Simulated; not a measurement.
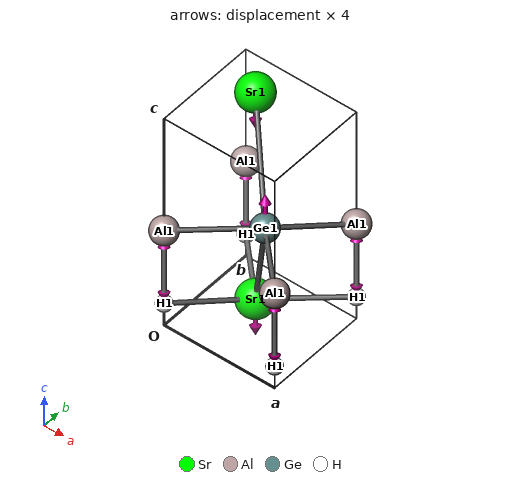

For SrAlGeH, the input geometry of an electronic-structure calculation (not necessarily at equilibrium): the structure has space group P3m1 (No. 156), but lies close to a more symmetric one; the arrows, set on the atoms' surfaces, show each atom's displacement from its place in that idealised structure, magnified. The drawing is computed from the coordinates (standard cell, symmetry found to 0.002 Å).

```
Sr Al Ge H
1.0
     4.26579    0.00000    0.00000
    -2.13290    3.69428    0.00000
     0.00000    0.00000    4.96727
Sr Al Ge H
1 1 1 1
Direct
  0.33333 0.66667 0.00460
  0.00000 0.00000 0.45805
  0.66667 0.33333 0.56130
  0.00000 0.00000 0.10525
```

### Which is the most symmetric group that a search with looser tolerances finds (in steps up to 1 Å, at an angle tolerance of 8°, moving no atom by more than 0.6 Å)?

P-6m2 (No. 187), hexagonal, found at a tolerance of 1.00 Å. The actual group is a subgroup of index 2: the point group loses a factor 2 (-6m2 to 3m), and all translations are kept.

### How large is the distortion?

Largest displacements (atoms of each element counted in list order): Al1 0.37 Å, H1 0.36 Å, Ge1 0.14 Å, Sr1 0.14 Å; root mean square 0.28 Å; the largest principal strain of the cell against the idealised metric is under 0.05 %.

The LDA single point behind this (4 atoms in its input) needed 10 s on one thread (processor not recorded). The program was a development build.
